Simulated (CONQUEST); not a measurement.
**MoS$_{2}$: converge calculation**

- system: MoS$_{2}$ (P1, 12 atoms in the cell)
- method: Kohn-Sham DFT of a periodic cell, PBEsol, PseudoDojo NC PBEsol, no spin polarisation (CONQUEST 1.3)

The structure derives from a Materials Project entry. The run did not end well. It belongs to a series of runs on one base structure; here: k_mesh = [1, 1, 1].

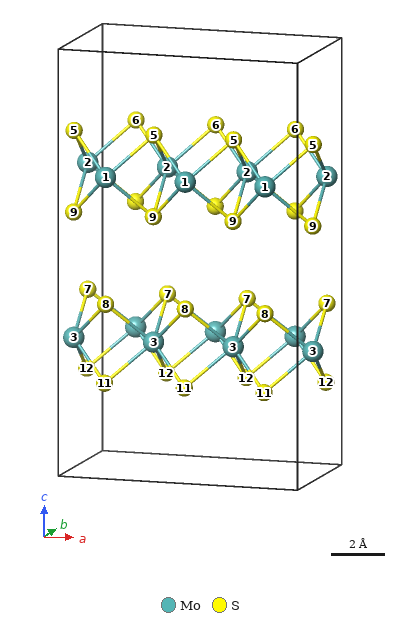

**Figure 1.** The structure as given in the input (ball-and-stick view of the 3 × 1 repeat of the cell, with the vacuum cut short, seen slightly off an axis; atoms are numbered from 1 in the order of the input). Near neighbours in the crystal (not all of them lie inside the picture): Mo has 6 S at 2.35 to 2.48 Å; S has 3 Mo at 2.35 to 2.48 Å.

### Input file
```
IO.Title MoS2
IO.Coordinates coords.dat
IO.FractionalAtomicCoords T
IO.Iprint 2
IO.Iprint_init 1
General.NumberOfSpecies 2
General.PseudopotentialType hamann
AtomMove.TypeOfRun static
AtomMove.FullStress T
Grid.GridCutoff 120
DM.SolutionMethod diagon
Diag.MPMesh T
Diag.GammaCentred T
Diag.MPMeshX 1
Diag.MPMeshY 1
Diag.MPMeshZ 1
Diag.kT 0.00183747
minE.SCTolerance 1e-6
SC.MaxIters 100
IO.AtomChargeOutput T
SC.KerkerPreCondition T
SC.KerkerFactor 0.3
SC.LinearMixingFactor 0.3
%block ChemicalSpeciesLabel
1 95.940 Mo
2 32.070 S
%endblock
```

Run on 1 thread of Intel Xeon (Granite Rapids), 64 GiB of memory available, shared host.

Launch command:
```bash
OMP_NUM_THREADS=1 Conquest
```

### The program's output
```
Simulation cell dimensions:     6.0179 a0 x    10.4233 a0 x    40.9514 a0

      Atomic coordinates (a0)
         Atom         X         Y         Z  Species
            1    2.9868    1.7920    6.1056        1
            2    5.9957    7.0036    6.1056        1
            3    0.0352    3.5330   34.8717        1
            4    3.0442    8.7447   34.8717        1
            5    0.0740    3.4951    9.0734        2
            6    3.0829    8.7068    9.0734        2
            7    0.0032    6.9396   37.7849        2
            8    3.0121    1.7279   37.7849        2
            9    0.0670    3.3932    3.1247        2
           10    3.0760    8.6049    3.1247        2
           11    2.9396    1.7146   32.0077        2
           12    5.9486    6.9262   32.0077        2

         Monkhorst-Pack mesh:   1 x   1 x   1 gamma-centred
        This calculation includes non-local pseudopotentials,
         with a maximum core radius of      7.91802317

    Job title: MoS2
    Job to be run: static calculation

    Ground state search:
      Support functions represented with PAO basis
      1:1 PAO to SF mapping
      Non-spin-polarised electrons
      Solving for the K matrix using diagonalisation
      Using Fermi-Dirac smearing

    Integration grid size:     32 x   60 x  216

    Integration grid spacing:  0.188 a0 x 0.174 a0 x 0.190 a0

    Number of species:  2
    --------------------------------------------------------
    |   #  mass (au)  Charge (e)  SF Rad (a0)  NSF  Label  |
    --------------------------------------------------------
    |   1     95.940      14.000        8.152   19  Mo     |
    |   2     32.070       6.000        6.446   13  S      |
    --------------------------------------------------------
          SCF tolerance:                 0.00000100
          SCF iterations:               100

    LibXC version:  6. 2. 2
    Using the GGA functional Perdew, Burke & Ernzerhof SOL
    Using the GGA functional Perdew, Burke & Ernzerhof SOL

           radial cut-off to be used is taken to be max PAO cut-off radius for this species:    7.918023

           greatest ang. mom. for making density from PAOs:  2

           radial cut-off to be used is taken to be max PAO cut-off radius for this species:    6.083497

           greatest ang. mom. for making density from PAOs:  2
    Minimum blocs/proc is     6480. Maximum blocs/proc is     6480
    set_atom_dens: In set_atomic_density, electrons :     104.000000000000
 matrix_size & matrix_size_padH =          180         180

    Screened ion int: energy:    -289.216805865378 Ha

    new_SC_potl: Starting.  Tolerance:  0.10000E-05

    PulayMixSC: Starting Pulay mixing, A_up =  0.300 A_dn =  0.300
    PulayMixSC: Spin non-polarised calculation.
    PulayMixSC: with Kerker preconditioning, q0 =  0.300
          Harris-Foulkes Energy            :      -369.257255388489114 Ha
          (TS=0 as O(N) or entropic contribution is negligible)
          DFT Total Energy                 :      -368.649419147701678 Ha
          Total number of electrons        :       104.000000000003254
    PulayMixSC: Pulay iteration     1 residual:              0.32783E-02
          Harris-Foulkes Energy            :      -369.170922688508028 Ha
          (TS=0 as O(N) or entropic contribution is negligible)
          DFT Total Energy                 :      -368.912335196862500 Ha
          Total number of electrons        :       104.000017787872594
    PulayMixSC: Pulay iteration     2 residual:              0.23270E-02
          Harris-Foulkes Energy            :      -369.097464185342915 Ha
          (TS=0 as O(N) or entropic contribution is negligible)
          DFT Total Energy                 :      -369.065431734556569 Ha
          Total number of electrons        :       104.000057789641659
    PulayMixSC: Pulay iteration     3 residual:              0.87316E-03
          Harris-Foulkes Energy            :      -369.088812031698922 Ha
          (TS=0 as O(N) or entropic contribution is negligible)
          DFT Total Energy                 :      -369.069060263242989 Ha
          Total number of electrons        :       104.000070556746223
    PulayMixSC: Pulay iteration     4 residual:              0.57686E-03
          Harris-Foulkes Energy            :      -369.084639582950103 Ha
          (TS=0 as O(N) or entropic contribution is negligible)
          DFT Total Energy                 :      -369.083153554385888 Ha
          Total number of electrons        :       104.000076063602805
    PulayMixSC: Pulay iteration     5 residual:              0.22834E-03
          Harris-Foulkes Energy            :      -369.084142780240995 Ha
          (TS=0 as O(N) or entropic contribution is negligible)
          DFT Total Energy                 :      -369.083415152121063 Ha
          Total number of electrons        :       104.000069040851102
    PulayMixSC: Pulay iteration     6 residual:              0.11128E-03
          Harris-Foulkes Energy            :      -369.084202507213774 Ha
          (TS=0 as O(N) or entropic contribution is negligible)
          DFT Total Energy                 :      -369.083582616129092 Ha
          Total number of electrons        :       104.000070472606893
    PulayMixSC: Pulay iteration     7 residual:              0.81464E-04
          Harris-Foulkes Energy            :      -369.084258059127251 Ha
          (TS=0 as O(N) or entropic contribution is negligible)
          DFT Total Energy                 :      -369.083584679556338 Ha
          Total number of electrons        :       104.000072528550731
    PulayMixSC: Pulay iteration     8 residual:              0.39621E-04
          Harris-Foulkes Energy            :      -369.084293078891903 Ha
          (TS=0 as O(N) or entropic contribution is negligible)
          DFT Total Energy                 :      -369.083573679713595 Ha
          Total number of electrons        :       104.000073059708328
    PulayMixSC: Pulay iteration     9 residual:              0.33449E-04
          Harris-Foulkes Energy            :      -369.084335598939390 Ha
          (TS=0 as O(N) or entropic contribution is negligible)
          DFT Total Energy                 :      -369.083583768464621 Ha
          Total number of electrons        :       104.000073354805224
    PulayMixSC: Pulay iteration    10 residual:              0.28370E-04
          Harris-Foulkes Energy            :      -369.084385066273967 Ha
          (TS=0 as O(N) or entropic contribution is negligible)
          DFT Total Energy                 :      -369.083620492801060 Ha
          Total number of electrons        :       104.000072560603655
[... 80 further cycles ...]
    PulayMixSC: Pulay iteration    91 residual:              0.23635E-05
          Harris-Foulkes Energy            :      -369.084127424483427 Ha
          (TS=0 as O(N) or entropic contribution is negligible)
          DFT Total Energy                 :      -369.084101777446563 Ha
          Total number of electrons        :       104.000071984284091
    PulayMixSC: Pulay iteration    92 residual:              0.23164E-05
          Harris-Foulkes Energy            :      -369.084126589317918 Ha
          (TS=0 as O(N) or entropic contribution is negligible)
          DFT Total Energy                 :      -369.084102318502687 Ha
          Total number of electrons        :       104.000071982046521
    PulayMixSC: Pulay iteration    93 residual:              0.22670E-05
          Harris-Foulkes Energy            :      -369.084125963806684 Ha
          (TS=0 as O(N) or entropic contribution is negligible)
          DFT Total Energy                 :      -369.084102735564329 Ha
          Total number of electrons        :       104.000071981515461
    PulayMixSC: Pulay iteration    94 residual:              0.22279E-05
          Harris-Foulkes Energy            :      -369.084125178946010 Ha
          (TS=0 as O(N) or entropic contribution is negligible)
          DFT Total Energy                 :      -369.084103274514064 Ha
          Total number of electrons        :       104.000071981528578
    PulayMixSC: Pulay iteration    95 residual:              0.21827E-05
          Harris-Foulkes Energy            :      -369.084124490601482 Ha
          (TS=0 as O(N) or entropic contribution is negligible)
          DFT Total Energy                 :      -369.084103736710119 Ha
          Total number of electrons        :       104.000071980916914
    PulayMixSC: Pulay iteration    96 residual:              0.21457E-05
          Harris-Foulkes Energy            :      -369.084123764103367 Ha
          (TS=0 as O(N) or entropic contribution is negligible)
          DFT Total Energy                 :      -369.084104153151372 Ha
          Total number of electrons        :       104.000071979819552
    PulayMixSC: Pulay iteration    97 residual:              0.21022E-05
          Harris-Foulkes Energy            :      -369.084123403095077 Ha
          (TS=0 as O(N) or entropic contribution is negligible)
          DFT Total Energy                 :      -369.084104301306411 Ha
          Total number of electrons        :       104.000071979714534
    PulayMixSC: Pulay iteration    98 residual:              0.20786E-05
          Harris-Foulkes Energy            :      -369.084123032585353 Ha
          (TS=0 as O(N) or entropic contribution is negligible)
          DFT Total Energy                 :      -369.084104399388991 Ha
          Total number of electrons        :       104.000071979911311
    PulayMixSC: Pulay iteration    99 residual:              0.20477E-05
          Harris-Foulkes Energy            :      -369.084122893282597 Ha
          (TS=0 as O(N) or entropic contribution is negligible)
          DFT Total Energy                 :      -369.084104448381026 Ha
          Total number of electrons        :       104.000071979385723
    PulayMixSC: Pulay iteration   100 residual:              0.20238E-05
          ********** LateSC **********
  Error in process    1
  lateSC: too many iterations:        100       100

MPI_ABORT
```

### File coords.dat
```
    6.0179111844     0.0000000000     0.0000000000
    0.0000000000    10.4233279275     0.0000000000
    0.0000000000     0.0000000000    40.9513755950
12
  0.4963165000   0.1719205000   0.1490940000 1 T T T
  0.9963165000   0.6719205000   0.1490940000 1 T T T
  0.0058485000   0.3389545000   0.8515400000 1 T T T
  0.5058485000   0.8389545000   0.8515400000 1 T T T
  0.0122935000   0.3353195000   0.2215660000 2 T T T
  0.5122935000   0.8353195000   0.2215660000 2 T T T
  0.0005250000   0.6657720000   0.9226780000 2 T T T
  0.5005250000   0.1657720000   0.9226780000 2 T T T
  0.0111360000   0.3255390000   0.0763030000 2 T T T
  0.5111360000   0.8255390000   0.0763030000 2 T T T
  0.4884745000   0.1644935000   0.7816020000 2 T T T
  0.9884745000   0.6644935000   0.7816020000 2 T T T
```

### Outcome

| quantity | value |
| --- | --- |
| outcome | not converged |
| space group (tolerance 0.01 Å) | P1 (1) |
| wall time | 4.6 min |
| peak memory | 1.5 GiB |

Settings chosen away from the usual ones: k_mesh = [1, 1, 1]. The run did not converge. Its last values are not results. Further notes kept with the run: Error: lateSC: too many iterations:        100       100.
